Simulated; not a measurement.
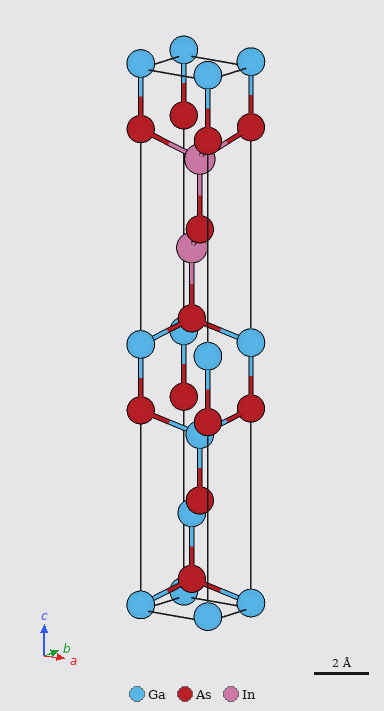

The crystal in a ball-and-stick representation, seen slightly off an axis. The wireframe shows the conventional unit cell.

Sticks join As–Ga up to 3.13 Å, As–In up to 3.29 Å (cut-off distances).

> What ratio of elements does the structure have?

InGa₂As₃. The cell holds 2 In, 4 Ga, 6 As, counting shared atoms by their share.

> Lattice type?

Primitive hexagonal lattice; the crystal system is trigonal.

> What is the space group?

P3m1 (No. 156).

> What does the coordination shell of In look like?

Each In has four As in a tetrahedral arrangement at about 2.6 to 2.7 Å.

> Describe the coordination of Ga.

Four As in a tetrahedral arrangement at about 2.5 Å.

> How do the bonded atoms link up through the crystal?

The bonds build a three-dimensional framework.

Origin of the cell: a structure based on an entry of the Crystallography Open Database. The final geometry of a relaxation with DFT PBE, scalar-relativistic, plane waves, PAW is shown.

Time and hardware: the PBE cell relaxation behind this (12 atoms in its input) needed 5.1 min (wall time) on 2 threads of Intel Xeon Platinum 8488C (Sapphire Rapids), with a peak memory of 1.4 GiB. The host was shared with other jobs. The program was a development build.
